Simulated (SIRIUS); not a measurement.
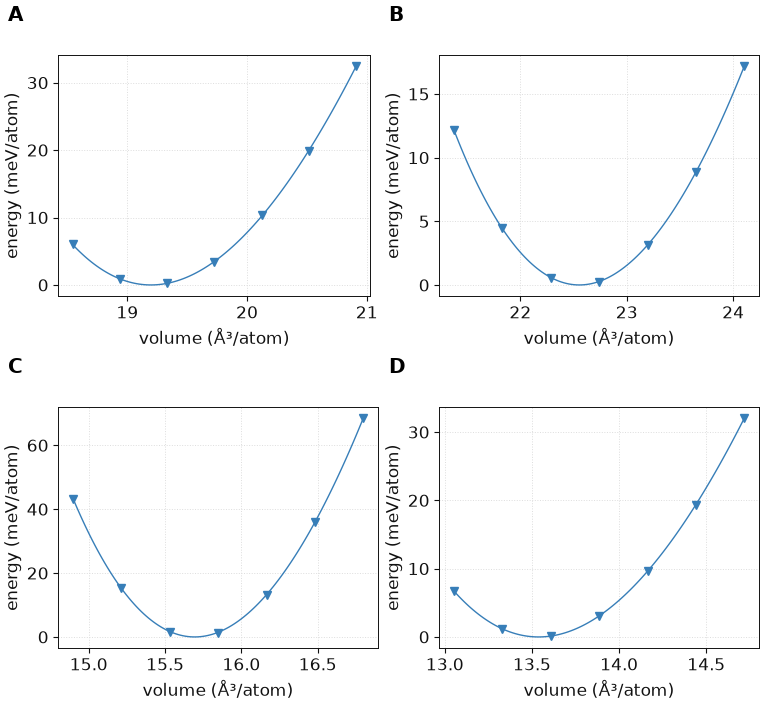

Each panel shows the energy against volume for one of these solids: CaO, Fm-3m (No. 225); MgS, F-43m (No. 216); W, Im-3m (No. 229); ZnS, F-43m (No. 216).

How it was computed, with SIRIUS 7.12.0: all-electron LAPW DFT, no spin polarisation; energies at scaled volumes of the given cell, shape and fractions fixed, counted from the fit's minimum, third-order Birch-Murnaghan fit. Level: PBEsol.

Match the panels to the solids.

Answer. A is ZnS (energy from 0.25 meV/atom to 32.45 meV/atom, V0 19.2 Å³/atom, B0 80.5 GPa); B is MgS (energy from 0.23 meV/atom to 17.18 meV/atom, V0 22.55 Å³/atom, B0 57.8 GPa); C is W (energy from 1.38 meV/atom to 68.44 meV/atom, V0 15.69 Å³/atom, B0 315 GPa); D is CaO (energy from 0.18 meV/atom to 32.04 meV/atom, V0 13.54 Å³/atom, B0 116 GPa).

Run times: 4 timed runs behind this (PBEsol equation of state) took 4.9 to 13 min of wall time each, on one thread of various AMD EPYC, Arm Neoverse and Intel Xeon processors. The hosts were shared with other jobs, which can slow a run.
